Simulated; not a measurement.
**WS2: a changed input and its effect**

System: WS2 (P1, 3 atoms in the cell).
Method of run A: DFT, PBE, plane waves, PAW, no spin polarisation.

The structure derives from an entry of the Crystallography Open Database. The geometry comes from this level: r2scan-rvv10 (a point of a series of strains). Text and figures count atoms from 1; the logs count them from 0 in places.

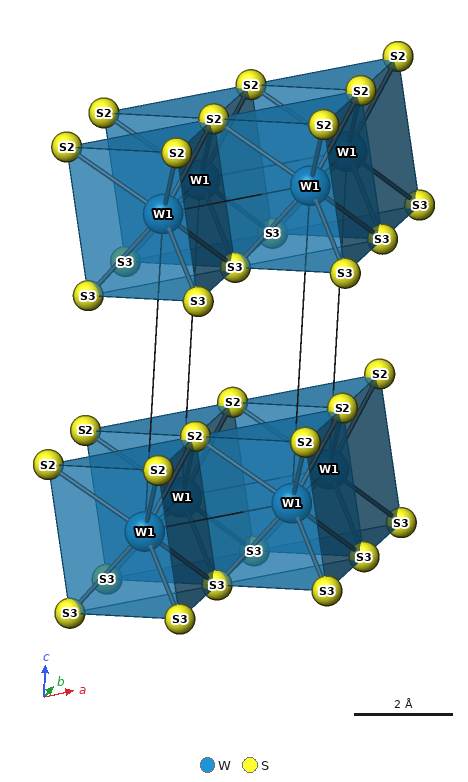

Figure 1. The input geometry (polyhedral view of the reduced cell, seen slightly off an axis; polyhedra are completed across the faces of the cell; atoms are numbered from 1 in the order of the input).

Input file, run A:
```yaml
crystal:
  lattice:
    - [1.5759065407, 0.8983259554, 6.2374759785]
    - [-1.595866885, 0.9328982858, 6.2374759785]
    - [0.0199603442, -1.8312242411, 6.2374759785]
  atoms:
    - { symbol: W, position: [0.0020874936, -0.0006856584, 0.0005962366] }
    - { symbol: S, position: [0.2499506226, 0.2511401496, 0.2505957208] }
    - { symbol: S, position: [0.416661884, 0.418245509, 0.4175080426] }
kpoints:
  mp_grid: { grid: [10, 10, 10] }
  band_path:
    path:
      - [0.0, 0.0, 0.0]
      - [-0.5, -0.5, -0.5]
      - [-0.5, -0.1810319447, -0.8189680553]
      - [-0.1810319447, 0.1810319447, -0.5]
      - [0.0, 0.0, -0.5]
      - [0.0, 0.3405159723, -0.3405159723]
      - [-0.3405159723, 0.0, -0.6594840277]
      - [-0.5, 0.0, -0.5]
      - [-0.1629287502, 0.1629287502, -0.5]
      - [0.179688, 0.0, -0.174479]
    npoints: 1
hamiltonian:
  xc: pbe
scf:
  occupations: { method: fermi_dirac, width: 0.02 }
  n_extra_bands: 4
output:
  forces: true
  stress: true
  eigenvalues: true
  write_density: true
  write_potential: true
  elf: true
  volumetric_format: npy
```

Launched with:
```bash
dft run input.yaml --threads 4 --pin off --max-ram 4608MiB --backend cpu --events-out ev --progress --plain --runs-dir out
```

Hardware: 4 threads of Arm Neoverse V1, 24 GiB of memory available, shared host.

Output, shortened to warnings, some set-up lines, iterations and results (run A):
```
Basis set: ecut = 420 eV, 1053 PW (Γ), FFT grids on a1−a2, a1, −a1+a3, exchange–correlation on 48×90×48 points (8 copies of the dense FFT grid, shifted against one another)
Symmetry: 1 space group operations
k-points: 504 of 1000 (time reversal used)
Initial density: superposition of atomic densities (neutral atoms: chi_scale 0, normalization atom), corrected by the library's trained network
[...]
SCF iter   1: F=—  HF=-12191.380078 eV  |F-HF|=—  |Δ(HF+E_count)|=         —  Δρ=5.17e-3  dr2=8.11e-3  ethr=1.77e-3  ⟨swp⟩=6.0  Hψ=51037  notcnv=0
SCF iter   2: F=—  HF=-12191.384797 eV  |F-HF|=—  |Δ(HF+E_count)|=   4.72e-3  Δρ=3.66e-3  dr2=1.46e-2  ethr=3.12e-5  ⟨swp⟩=3.0  Hψ=19031  notcnv=0
SCF iter   3: F=—  HF=-12191.383796 eV  |F-HF|=—  |Δ(HF+E_count)|=   1.00e-3  Δρ=2.17e-3  dr2=2.92e-3  ethr=3.12e-5  ⟨swp⟩=2.9  Hψ=14881  notcnv=0
SCF iter   4: F=—  HF=-12191.384489 eV  |F-HF|=—  |Δ(HF+E_count)|=   6.93e-4  Δρ=7.68e-4  dr2=1.70e-4  ethr=1.12e-5  ⟨swp⟩=2.0  Hψ=12568  notcnv=0
SCF iter   5: F=—  HF=-12191.384648 eV  |F-HF|=—  |Δ(HF+E_count)|=   1.59e-4  Δρ=1.99e-4  dr2=2.69e-5  ethr=6.55e-7  ⟨swp⟩=2.0  Hψ=12220  notcnv=0
SCF iter   6: F=—  HF=-12191.384649 eV  |F-HF|=—  |Δ(HF+E_count)|=   1.05e-6  Δρ=6.51e-5  dr2=1.69e-6  ethr=1.03e-7  ⟨swp⟩=2.1  Hψ=11993  notcnv=0
SCF iter   7: F=—  HF=-12191.384651 eV  |F-HF|=—  |Δ(HF+E_count)|=   1.41e-6  Δρ=1.53e-5  dr2=1.81e-7  ethr=6.50e-9  ⟨swp⟩=2.0  Hψ=13008  notcnv=0
SCF iter   8: F=-12191.384651 eV  HF=-12191.384651 eV  |F-HF|=1.38e-8  |Δ(HF+E_count)|=   1.07e-7  Δρ=3.85e-6  dr2=4.12e-9  ethr=3.85e-10  ⟨swp⟩=10.7  Hψ=62731  notcnv=0
SCF 1 converged in 8 iterations: F = -12191.384651 eV  dr2 = 4.12e-9
NSCF: frozen V_eff on 10 k-points
SCF converged after 8 iterations
Free energy (F): -12191.384651 eV
Harris-Foulkes:  -12191.384651 eV  (|F-HF|=1.38e-8)
Internal energy: -12191.384651 eV  (E = F + TS)
E sigma→0 (E₀):  -12191.384651 eV
Fermi energy:    11.942030 eV
--- Per-component energies (eV) ---
  E_band       = -195.150775
  E_kinetic    = 666.893023
  E_local      = -1813.130976  (includes V_loc(G=0)·N_el)
  E_nonlocal   = 57.393127
  E_hartree    = 722.096284
  E_xc         = -462.406474
  E_vxc        = -415.371824  (∫ρ·V_xc dr)
  E_paw        = -9763.162605  (= ΣΔE_a)
  E_vpaw       = -135.125771  (= ΣTr[D̂ρ^β])
  E_aug_tail   = -0.000062  (compensation charges beyond the density's cutoff)
  E_ewald      = -1599.066969
  E_smearing   = -0.000000  (= −TS)
  E_closure    = -0.000000  (closes the sum)
  Σ components = -12191.384651   (vs F -12191.384651, Δ=0.00e0)
--- Forces (eV/Å), atoms counted from 1 ---
  atom   1  W      0.01891691     0.00015011     0.00180077
  atom   2  S     -0.01016461    -0.00009053    -0.19444661
  atom   3  S     -0.00875018    -0.00005985     0.19264193
  max |Σ_I F_I| component: 3.90e-6 eV/Å
--- Stress (GPa, compression-positive) ---
        2.863328       2.040909       0.069982
        2.040909       2.939987       0.001035
        0.069982       0.001035       4.170550
  P = ⅓ Tr σ = 3.3246 GPa (33.246 kbar)
```

The input of run B differs as follows (lines with − go, lines with + come):
```diff
-  xc: pbe
+  xc: r2scan
-  occupations: { method: fermi_dirac, width: 0.02 }
+  occupations: { method: fixed }
-  write_density: true
-  write_potential: true
-  elf: true
-  volumetric_format: npy
```

How does run B compare with run A?

The total energies belong to different methods, so their difference says nothing on which is more stable or more accurate. The gap on the mesh goes from 1.12 to 1.23 eV. The pressure goes from 3.32 to 1.30 GPa. The largest force goes from 0.195 to 0.054 eV/Å. The functional changes from PBE to r2SCAN. The number of SCF iterations is the same. The default cutoff goes from 420 to 500 eV with the change. The plane waves at Γ go from 1053 to 1387. On the same kind of shared host run B took about 1.9 times as long.

Output, shortened to warnings, some set-up lines, iterations and results (run B):
```
Basis set: ecut = 500 eV, 1387 PW (Γ), FFT grids on a1−a3, −a1+a2, a1, exchange–correlation on 96×96×192 points (64 copies of the dense FFT grid, shifted against one another)
Symmetry: 1 space group operations
k-points: 504 of 1000 (time reversal used)
Initial density: superposition of atomic densities (neutral atoms: chi_scale 0, normalization atom), corrected by the library's trained network
[...]
SCF iter   1: F=—  HF=-12211.556131 eV  |F-HF|=—  |Δ(HF+E_count)|=         —  Δρ=7.93e-3  dr2=2.23e-2  dr2_τ=8.30e-2  ethr=1.77e-3  ⟨swp⟩=5.0  Hψ=42635  notcnv=0  defer=785
SCF iter   2: F=—  HF=-12211.631015 eV  |F-HF|=—  |Δ(HF+E_count)|=   7.49e-2  Δρ=5.90e-3  dr2=3.50e-2  dr2_τ=2.68e-3  ethr=8.57e-5  ⟨swp⟩=2.8  Hψ=18699  notcnv=0  defer=1008
SCF iter   3: F=—  HF=-12211.628547 eV  |F-HF|=—  |Δ(HF+E_count)|=   2.47e-3  Δρ=3.60e-3  dr2=8.46e-3  dr2_τ=6.19e-4  ethr=8.57e-5  ⟨swp⟩=2.4  Hψ=13288  notcnv=0  defer=1008
SCF iter   4: F=—  HF=-12211.629158 eV  |F-HF|=—  |Δ(HF+E_count)|=   6.10e-4  Δρ=1.56e-3  dr2=4.91e-4  dr2_τ=5.15e-5  ethr=3.25e-5  ⟨swp⟩=2.1  Hψ=12615  notcnv=0  defer=1008
SCF iter   5: F=—  HF=-12211.629772 eV  |F-HF|=—  |Δ(HF+E_count)|=   6.14e-4  Δρ=3.88e-4  dr2=8.33e-5  dr2_τ=4.79e-6  ethr=1.89e-6  ⟨swp⟩=2.1  Hψ=14439  notcnv=0  defer=1008
SCF iter   6: F=—  HF=-12211.629790 eV  |F-HF|=—  |Δ(HF+E_count)|=   1.77e-5  Δρ=1.21e-4  dr2=1.27e-5  dr2_τ=6.27e-7  ethr=3.21e-7  ⟨swp⟩=2.4  Hψ=12993  notcnv=0  defer=282
SCF iter   7: F=—  HF=-12211.629788 eV  |F-HF|=—  |Δ(HF+E_count)|=   1.96e-6  Δρ=4.15e-5  dr2=3.75e-7  dr2_τ=3.41e-8  ethr=4.89e-8  ⟨swp⟩=2.4  Hψ=12338  notcnv=0  defer=285
SCF iter   8: F=-12211.629788 eV  HF=-12211.629788 eV  |F-HF|=2.50e-8  |Δ(HF+E_count)|=   4.85e-7  Δρ=1.03e-5  dr2=2.32e-8  dr2_τ=1.76e-9  ethr=3.85e-10  ⟨swp⟩=8.9  Hψ=50478  …
SCF 1 converged in 8 iterations: F = -12211.629788 eV  dr2 = 2.32e-8
NSCF: frozen V_eff on 10 k-points
SCF converged after 8 iterations
Free energy (F): -12211.629788 eV
Harris-Foulkes:  -12211.629788 eV  (|F-HF|=2.50e-8)
Internal energy: -12211.629788 eV  (E = F + TS)
E sigma→0 (E₀):  -12211.629788 eV
Fermi energy:    11.269733 eV
--- Per-component energies (eV) ---
  E_band       = -215.702431
  E_kinetic    = 667.045272
  E_local      = -1812.760682  (includes V_loc(G=0)·N_el)
  E_nonlocal   = 57.804356
  E_hartree    = 721.890236
  E_xc         = -433.517437
  E_vxc        = -450.218023  (∫ρ·V_xc dr)
  E_paw        = -9812.217034  (= ΣΔE_a)
  E_vpaw       = -143.609624  (= ΣTr[D̂ρ^β])
  E_aug_tail   = -0.000048  (compensation charges beyond the density's cutoff)
  E_vtau       = 22.252722  (kinetic-family band-sum trace: ∫τ·v_τ [+ j·A + Jᵃ·Aᵃ] dr)
  E_ewald      = -1599.066969
  E_core_change = -0.807482  (= ΣΔE_core)
  E_smearing   = -0.000000  (= −TS)
  E_closure    = 0.000000  (closes the sum)
  Σ components = -12211.629788   (vs F -12211.629788, Δ=0.00e0)
--- Forces (eV/Å), atoms counted from 1 ---
  atom   1  W     -0.00137558     0.00012865     0.00027095
  atom   2  S      0.00060398    -0.00006613     0.05334914
  atom   3  S      0.00077684    -0.00005760    -0.05364274
  max |Σ_I F_I| component: 2.26e-5 eV/Å
--- Stress (GPa, compression-positive) ---
        1.351263       2.135576       0.077571
        2.135576       1.423059       0.001236
        0.077571       0.001236       1.112693
  P = ⅓ Tr σ = 1.2957 GPa (12.957 kbar)
```

The two runs side by side:

| quantity | run A | run B |
| --- | --- | --- |
| outcome | converged | converged |
| free energy per atom (eV) | −4063.7949 | −4070.5433 |
| gap on the mesh (eV) | 1.12 | 1.23 |
| pressure (GPa) | 3.32 | 1.30 |
| largest force (eV/Å) | 0.195 | 0.054 |
| SCF iterations | 8 | 8 |
| irreducible k-points | 504 | 504 |
| plane waves at Γ | 1053 | 1387 |
| wall time (shared host) | 20 s | 38 s |

For both runs: Spin–orbit coupling is left out, which matters for W.
